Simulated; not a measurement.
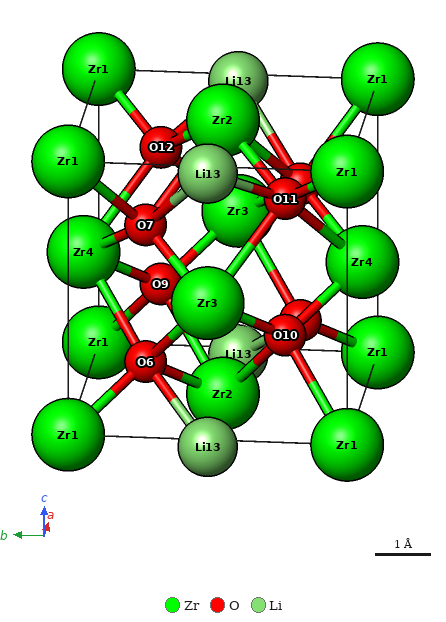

The structure as given in the input (ball-and-stick view of the cell of the calculation, seen at an oblique angle; atoms are numbered from 1 in the order of the input).

**LiZr4O8: a changed input and its effect**

System: LiZr4O8 (defect cell, 13 atoms in the cell, total charge +1).
Method of run A: DFT PBE, scalar-relativistic, plane waves, PAW, PAW set soft_1, no spin polarisation.

The structure derives from an entry of the Crystallography Open Database. Text and figures count atoms from 1; the logs count them from 0 in places.

### Input file, run A
```yaml
crystal:
  lattice:
    - [3.6208121262, -3.6208121262, 0.0]
    - [3.6208121262, 3.6208121262, 0.0]
    - [0.0, 0.0, 5.2841454214]
  atoms:
    - { symbol: Zr, position: [0.0, 0.0, 0.0] }
    - { symbol: Zr, position: [0.5, 0.5, 0.0] }
    - { symbol: Zr, position: [0.0, 0.5, 0.5] }
    - { symbol: Zr, position: [0.5, 0.0, 0.5] }
    - { symbol: O, position: [0.75, 0.25, 0.1925101008] }
    - { symbol: O, position: [0.25, 0.75, 0.1925101008] }
    - { symbol: O, position: [0.25, 0.75, 0.6925101008] }
    - { symbol: O, position: [0.75, 0.25, 0.6925101008] }
    - { symbol: O, position: [0.75, 0.75, 0.3074898992] }
    - { symbol: O, position: [0.25, 0.25, 0.3074898992] }
    - { symbol: O, position: [0.25, 0.25, 0.8074898992] }
    - { symbol: O, position: [0.75, 0.75, 0.8074898992] }
    - { symbol: Li, position: [1.0, 0.5, -0.0258434342] }
total_charge: 1
basis:
  ecutwfc: 420
kpoints:
  mp_grid: { grid: [4, 4, 4] }
hamiltonian:
  xc: pbe
  pseudopotentials: { kind: paw, paw: { folder: soft_1 } }
scf:
  occupations: { method: gaussian, width: 0.05 }
output:
  forces: true
  stress: true
  eigenvalues: true
```

Launched with:
```bash
dft run input.yaml --threads 4 --pin off --max-ram 8192MiB --backend cpu --events-out ev --progress --plain --runs-dir out
```

Hardware: 4 threads of Intel Xeon (Granite Rapids), 32 GiB of memory available, shared host.

### Output, shortened to warnings, some set-up lines, iterations and results (run A)
```
Basis set: ecut = 420 eV, 2697 PW (Γ), exchange–correlation on 72×72×72 points (8 copies of the dense FFT grid, shifted against one another)
Symmetry: 4 space group operations
k-points: 21 of 64 (time reversal used)
Initial density: superposition of atomic densities (chi_scale 0.1, normalization cell, long waves kept (reshape's long-wave potential 0.02 eV rms))
[...]
SCF iter   1: F=—  HF=-21515.038286 eV  |F-HF|=—  |Δ(HF+E_count)|=         —  Δρ=6.63e-2  dr2=6.88e0  ethr=3.10e-3  ⟨swp⟩=6.4  Hψ=5265  notcnv=0  defer=3
SCF iter   2: F=—  HF=-21513.753957 eV  |F-HF|=—  |Δ(HF+E_count)|=    1.28e0  Δρ=3.54e-2  dr2=1.74e0  ethr=3.10e-3  ⟨swp⟩=2.0  Hψ=2177  notcnv=0  defer=111
SCF iter   3: F=—  HF=-21513.553011 eV  |F-HF|=—  |Δ(HF+E_count)|=   2.01e-1  Δρ=1.72e-2  dr2=4.74e-1  ethr=1.78e-3  ⟨swp⟩=2.5  Hψ=1871  notcnv=0  defer=111
SCF iter   4: F=—  HF=-21513.487826 eV  |F-HF|=—  |Δ(HF+E_count)|=   6.52e-2  Δρ=4.65e-3  dr2=2.78e-2  ethr=4.84e-4  ⟨swp⟩=2.1  Hψ=2082  notcnv=0  defer=106
SCF iter   5: F=—  HF=-21513.501737 eV  |F-HF|=—  |Δ(HF+E_count)|=   1.39e-2  Δρ=1.46e-3  dr2=2.88e-3  ethr=2.84e-5  ⟨swp⟩=2.0  Hψ=1930  notcnv=0  defer=19
SCF iter   6: F=—  HF=-21513.503603 eV  |F-HF|=—  |Δ(HF+E_count)|=   1.87e-3  Δρ=1.34e-3  dr2=2.01e-3  ethr=2.94e-6  ⟨swp⟩=2.0  Hψ=1858  notcnv=0  defer=19
SCF iter   7: F=—  HF=-21513.503565 eV  |F-HF|=—  |Δ(HF+E_count)|=   3.81e-5  Δρ=2.10e-4  dr2=4.75e-5  ethr=2.05e-6  ⟨swp⟩=2.0  Hψ=1801  notcnv=0  defer=19
SCF iter   8: F=—  HF=-21513.503087 eV  |F-HF|=—  |Δ(HF+E_count)|=   4.78e-4  Δρ=5.11e-5  dr2=2.73e-6  ethr=4.84e-8  ⟨swp⟩=2.1  Hψ=1936  notcnv=0  defer=19
SCF iter   9: F=—  HF=-21513.503091 eV  |F-HF|=—  |Δ(HF+E_count)|=   4.20e-6  Δρ=3.43e-5  dr2=1.28e-6  ethr=2.79e-9  ⟨swp⟩=2.1  Hψ=2042  notcnv=0  defer=19
SCF iter  10: F=-21513.503091 eV  HF=-21513.503091 eV  |F-HF|=9.35e-8  |Δ(HF+E_count)|=   5.61e-8  Δρ=5.66e-6  dr2=2.49e-8  ethr=1.02e-10  ⟨swp⟩=8.0  Hψ=5890  notcnv=0
SCF 1 converged in 10 iterations: F = -21513.503091 eV  dr2 = 2.49e-8
SCF converged after 10 iterations
Free energy (F): -21513.503091 eV
Harris-Foulkes:  -21513.503091 eV  (|F-HF|=9.35e-8)
Internal energy: -21513.503091 eV  (E = F + TS)
E sigma→0 (E₀):  -21513.503091 eV
Fermi energy:    13.073012 eV
--- Per-component energies (eV) ---
  E_band       = -355.204584
  E_kinetic    = 2624.989089
  E_local      = -4596.706859  (includes V_loc(G=0)·N_el)
  E_nonlocal   = 683.993397
  E_hartree    = 1571.577748
  E_xc         = -1201.460661
  E_vxc        = -1474.964581  (∫ρ·V_xc dr)
  E_paw        = -13176.558403  (= ΣΔE_a)
  E_vpaw       = -735.679393  (= ΣTr[D̂ρ^β])
  E_aug_tail   = 0.006420  (compensation charges beyond the density's cutoff)
  E_ewald      = -7419.343823
  E_smearing   = -0.000000  (= −TS)
  E_closure    = -0.000000  (closes the sum)
  E_deformation_potential = 21.753276  (in the stress; not in F)
  Σ components = -21513.503091   (vs F -21513.503091, Δ=0.00e0)
--- Forces (eV/Å), atoms counted from 1 ---
  atom   1  Zr     0.00000000     0.00000000     0.28363162
  atom   2  Zr     0.00000000     0.00000000     0.28363162
  atom   3  Zr     0.00000000     0.00000000    -1.02872955
  atom   4  Zr     0.00000000     0.00000000    -0.12934349
  atom   5  O      0.88502209     0.00000000    -0.51340391
  atom   6  O     -0.88502209     0.00000000    -0.51340391
  atom   7  O     -0.39981133     0.00000000     0.49618790
  atom   8  O      0.39981133     0.00000000     0.49618790
  atom   9  O     -0.00000000    -0.22857680    -0.34963660
  atom  10  O      0.00000000     0.22857680    -0.34963660
  atom  11  O     -0.00000000     0.88912363     0.37201924
  atom  12  O     -0.00000000    -0.88912363     0.37201924
  atom  13  Li     0.00000000     0.00000000     0.58050025
  max |Σ_I F_I| component: 2.37e-5 eV/Å
--- Stress (GPa, compression-positive) ---
       12.522792       0.000000       0.000000
        0.000000      12.589712       0.000000
        0.000000       0.000000      11.644031
  P = ⅓ Tr σ = 12.2522 GPa (122.522 kbar)
```

The input of run B differs as follows (lines with − go, lines with + come):
```diff
-    - { symbol: Li, position: [1.0, 0.5, -0.0258434342] }
+    - { symbol: Li, position: [0.9166666667, 0.5833333333, 0.0574898992] }
+  initial_density: { chi_scale: 0.0 }
```

How does run B compare with run A?

With the same functional and potentials, run B lies 79.0 meV per atom higher. The gap on the mesh goes from 3.91 to 3.59 eV. The largest force goes from 1.029 to 3.883 eV/Å. The SCF takes 11 iterations against 10. The irreducible k-points go from 21 to 24. On the same kind of shared host run B took about 1.4 times as long.

### Output, shortened to warnings, some set-up lines, iterations and results (run B)
```
Basis set: ecut = 420 eV, 2697 PW (Γ), exchange–correlation on 72×72×72 points (8 copies of the dense FFT grid, shifted against one another)
Symmetry: 2 space group operations
k-points: 24 of 64 (time reversal used)
Initial density: superposition of atomic densities (chi_scale 0, normalization cell)
[...]
SCF iter   1: F=—  HF=-21530.482910 eV  |F-HF|=—  |Δ(HF+E_count)|=         —  Δρ=2.15e-1  dr2=6.47e1  ethr=3.10e-3  ⟨swp⟩=6.3  Hψ=5800  notcnv=0  defer=6
SCF iter   2: F=—  HF=-21513.005324 eV  |F-HF|=—  |Δ(HF+E_count)|=    1.75e1  Δρ=7.22e-2  dr2=3.18e0  ethr=3.10e-3  ⟨swp⟩=4.0  Hψ=3942  notcnv=0  defer=125
SCF iter   3: F=—  HF=-21512.536196 eV  |F-HF|=—  |Δ(HF+E_count)|=   4.69e-1  Δρ=3.20e-2  dr2=9.49e-1  ethr=3.10e-3  ⟨swp⟩=2.5  Hψ=2337  notcnv=0  defer=126
SCF iter   4: F=—  HF=-21512.500547 eV  |F-HF|=—  |Δ(HF+E_count)|=   3.56e-2  Δρ=1.36e-2  dr2=2.27e-1  ethr=9.68e-4  ⟨swp⟩=2.4  Hψ=2322  notcnv=0  defer=126
SCF iter   5: F=—  HF=-21512.471089 eV  |F-HF|=—  |Δ(HF+E_count)|=   2.95e-2  Δρ=2.92e-3  dr2=1.51e-2  ethr=2.32e-4  ⟨swp⟩=2.1  Hψ=2327  notcnv=0  defer=126
SCF iter   6: F=—  HF=-21512.475046 eV  |F-HF|=—  |Δ(HF+E_count)|=   3.96e-3  Δρ=1.44e-3  dr2=3.26e-3  ethr=1.54e-5  ⟨swp⟩=3.0  Hψ=2776  notcnv=0  defer=16
SCF iter   7: F=—  HF=-21512.476232 eV  |F-HF|=—  |Δ(HF+E_count)|=   1.19e-3  Δρ=7.62e-4  dr2=7.37e-4  ethr=3.32e-6  ⟨swp⟩=2.0  Hψ=2064  notcnv=0  defer=16
SCF iter   8: F=—  HF=-21512.476293 eV  |F-HF|=—  |Δ(HF+E_count)|=   6.17e-5  Δρ=2.73e-4  dr2=8.86e-5  ethr=7.52e-7  ⟨swp⟩=2.0  Hψ=2107  notcnv=0  defer=16
SCF iter   9: F=—  HF=-21512.475760 eV  |F-HF|=—  |Δ(HF+E_count)|=   5.33e-4  Δρ=6.60e-5  dr2=4.99e-6  ethr=9.04e-8  ⟨swp⟩=2.0  Hψ=1952  notcnv=0  defer=16
SCF iter  10: F=—  HF=-21512.475769 eV  |F-HF|=—  |Δ(HF+E_count)|=   8.89e-6  Δρ=5.35e-5  dr2=3.17e-6  ethr=5.09e-9  ⟨swp⟩=2.0  Hψ=2107  notcnv=0  defer=16
SCF iter  11: F=-21512.475769 eV  HF=-21512.475769 eV  |F-HF|=6.41e-8  |Δ(HF+E_count)|=   2.15e-7  Δρ=5.78e-6  dr2=3.16e-8  ethr=1.02e-10  ⟨swp⟩=7.4  Hψ=6798  notcnv=0
SCF 1 converged in 11 iterations: F = -21512.475769 eV  dr2 = 3.16e-8
SCF converged after 11 iterations
Free energy (F): -21512.475769 eV
Harris-Foulkes:  -21512.475769 eV  (|F-HF|=6.41e-8)
Internal energy: -21512.475769 eV  (E = F + TS)
E sigma→0 (E₀):  -21512.475769 eV
Fermi energy:    12.980184 eV
--- Per-component energies (eV) ---
  E_band       = -359.423773
  E_kinetic    = 2627.513494
  E_local      = -4641.922402  (includes V_loc(G=0)·N_el)
  E_nonlocal   = 684.953536
  E_hartree    = 1590.917497
  E_xc         = -1201.851562
  E_vxc        = -1475.484970  (∫ρ·V_xc dr)
  E_paw        = -13177.086399  (= ΣΔE_a)
  E_vpaw       = -736.323847  (= ΣTr[D̂ρ^β])
  E_aug_tail   = 0.006425  (compensation charges beyond the density's cutoff)
  E_ewald      = -7395.006358
  E_smearing   = -0.000000  (= −TS)
  E_closure    = 0.000000  (closes the sum)
  E_deformation_potential = 21.753276  (in the stress; not in F)
  Σ components = -21512.475769   (vs F -21512.475769, Δ=0.00e0)
--- Forces (eV/Å), atoms counted from 1 ---
  atom   1  Zr     3.41289922     1.65325323    -0.83675655
  atom   2  Zr    -3.41289922     1.65325323    -0.83675655
  atom   3  Zr     0.00000000    -1.27186545     1.96303718
  atom   4  Zr     0.00000000     0.77480352     0.37998552
  atom   5  O      0.93172020     0.23499433    -0.32421233
  atom   6  O     -0.93172020     0.23499433    -0.32421233
  atom   7  O     -0.12306444     0.02469960     0.22217326
  atom   8  O      0.12306444     0.02469960     0.22217326
  atom   9  O      0.00000000    -0.18418848    -0.54142694
  atom  10  O      0.00000000     0.15050019    -0.19772929
  atom  11  O      0.00000000     0.41300492     0.33438474
  atom  12  O      0.00000000    -0.40419755     0.24033532
  atom  13  Li     0.00000000    -3.30395464    -0.30098704
  max |Σ_I F_I| component: 8.24e-6 eV/Å
--- Stress (GPa, compression-positive) ---
       16.230660       0.000000       0.000000
        0.000000      13.929921      -1.911630
        0.000000      -1.911633      12.628530
  P = ⅓ Tr σ = 14.2630 GPa (142.630 kbar)
```

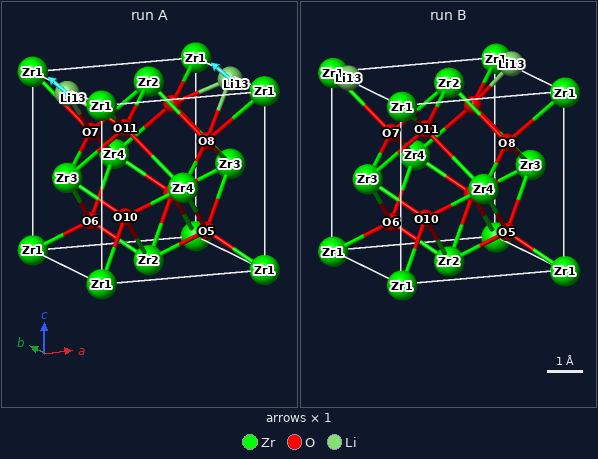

The two input geometries at one scale (ball-and-stick view of the cell of the calculation, seen slightly off an axis). The teal arrows on the first give the shifts of the atoms relative to the cell, at true length. The atom that moves furthest is the Li atom (0.75 Å). O and Zr stay in place. The lattice vectors keep their values. Among the contacts that change: Li–O 2.013 → 2.752 Å, Li–O 2.526 → 1.789 Å, Li–O 2.344 → 2.713 Å, Li–O 2.013 → 1.789 Å.

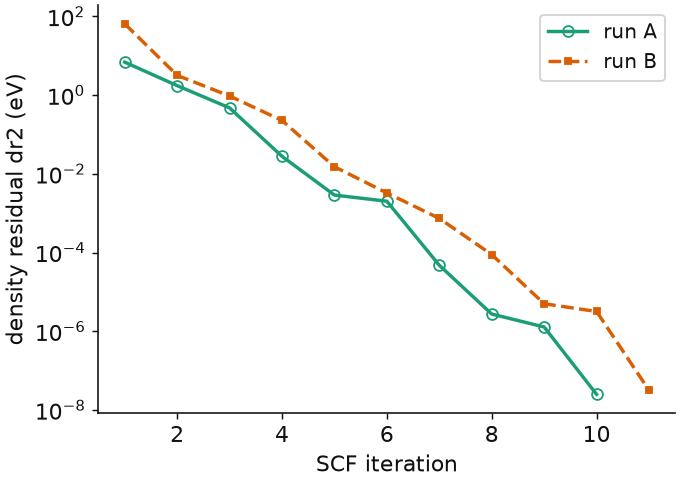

Convergence of the two runs: density residual dr2 against the SCF iteration. Run A takes 10 iterations in all, and run B takes 11.

### The two runs side by side

| quantity | run A | run B |
| --- | --- | --- |
| outcome | converged | converged |
| free energy per atom (eV) | −1654.8849 | −1654.8058 |
| gap on the mesh (eV) | 3.91 | 3.59 |
| largest force (eV/Å) | 1.029 | 3.883 |
| SCF iterations | 10 | 11 |
| irreducible k-points | 21 | 24 |
| plane waves at Γ | 2697 | 2697 |
| wall time (shared host) | 2.6 s | 3.7 s |
